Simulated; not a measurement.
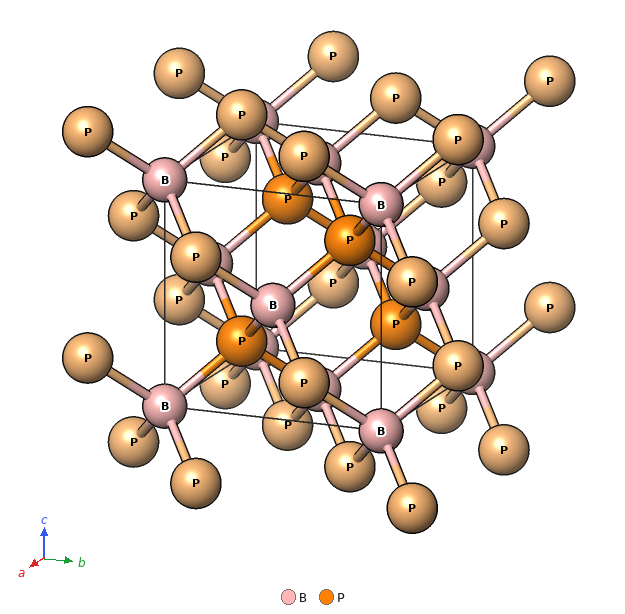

Ball-and-stick drawing of the structure, looking slightly off an axis. One conventional unit cell is framed, with atoms on its boundary repeated. Atoms just outside the outline that bond to atoms inside are added, in fainter colours.

BP, zinc blende (sphalerite type), space group F-43m (No. 216), a = 4.537 Å, b = 4.537 Å, c = 4.537 Å, α = 90.00°, β = 90.00°, γ = 90.00°. Provenance: a structure as deposited in the Crystallography Open Database. Earlier steps of the study may have refined or changed the cell and positions. It was the input of a calculation with the program.

This one geometry was computed with an electronic-structure code (DFT, plane waves, PAW) at six levels of theory: LDA, PBE0, HSE06, r2SCAN, Hartree-Fock and PBE. It was relaxed beforehand with r2SCAN.

Which level gives the highest pressure at this volume, and what does that say about its equilibrium volume?

Highest: Hartree-Fock (5.8 GPa), which points to the largest equilibrium volume. Lowest, with the smallest volume: LDA (-5.1 GPa). Levels within 0.5 GPa of each other can't be told apart.

How does the band gap change with the level of theory?

LDA: a gap of 1.18 eV, indirect; PBE: a gap of 1.24 eV, indirect; r2SCAN: a gap of 1.41 eV, indirect; HSE06: a gap of 1.96 eV, indirect; PBE0: a gap of 2.66 eV, indirect; Hartree-Fock: a gap of 7.86 eV, indirect.

Collect the results in a table.

| level | cutoff (eV) | k-mesh of the run's cell | gap (eV) | pressure (GPa) |
| --- | --- | --- | --- | --- |
| LDA | 420 | 10×10×10 | 1.18 | -5.1 |
| PBE0 | 420 | 6×6×6 | 2.66 | -1.4 |
| HSE06 | 420 | 6×6×6 | 1.96 | -1.3 |
| r2SCAN | 500 | 10×10×10 | 1.41 | 0.0 |
| Hartree-Fock | 420 | 6×6×6 | 7.86 | 5.8 |
| PBE | 420 | 10×10×10 | 1.24 | 1.3 |

Gaps are taken on the k-mesh, the band path or extra points of each run.

Cost: 6 timed runs behind this (inputs of 2 atoms) took 1.2 to 18 s of wall time each (median 8.7 s), on 2 threads of Arm Neoverse V1. Among them: PBE band structure, 1.2 s; LDA single point, 1.5 s; r2SCAN single point, 2.3 s; PBE0 single point, 15 s; HSE06 single point, 16 s. Launch command: `dft run input.yaml --threads 2 --pin off --max-ram 2211MiB --backend cpu --events-out ev --progress --plain --runs-dir out`. The times give a sense of scale, and aren't a controlled comparison. The hosts were shared, and the program was a development build.
